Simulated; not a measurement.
```xyz
6
Lattice="4.0966 0.0000 0.0000 -2.0483 3.5477 0.0000 0.0000 0.0000 13.8924" Properties=species:S:1:pos:R:3 pbc="T T T"
La    0.0000    0.0000   10.4193
La    0.0000    0.0000    3.4731
Br    0.0000    2.3652   12.3740
Br    2.0483    1.1826    5.4278
Br    0.0000    2.3652    8.4647
Br    2.0483    1.1826    1.5184
```

Space group P6₃/mmc.

Computed with an electronic-structure code, DFT, PAW plane waves, PBE.

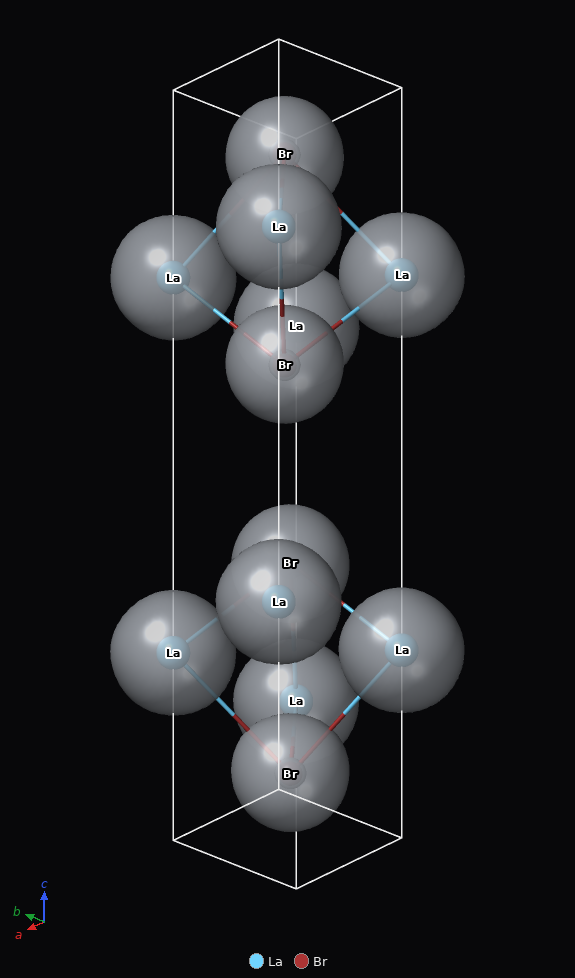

LaBr2. Isosurface of the valence pseudo-density at 0.5 e/Å³ (grey), seen at an oblique angle. Sticks mark near contacts.

In a PAW calculation such maps are meaningful between the atoms, not at the nuclei.

Which contacts does the surface bridge?

At this value the density breaks into separate islands; it holds about 60 % of the electrons treated as valence (semicore included). It bridges none of the near contacts. It is pinched off along the shortest La–Br (3.07 Å) contacts. On the grid the lowest density along these lines, outside the cores, is 0.21 e/Å³ (La–Br, 3.07 Å).

Which way does charge flow, and how much by Bader's partition?

Electrons move from La towards Br. Bader charges: La +1.40 and Br −0.70 e.

Run time: the run behind this (6 atoms in its input) took 52 s of wall time on one thread (processor not recorded). The command was `dft run input.yaml --threads 1 --pin off --max-ram 2560MiB --backend cpu --events-out ev --progress --plain --runs-dir out`. The program was a development build.
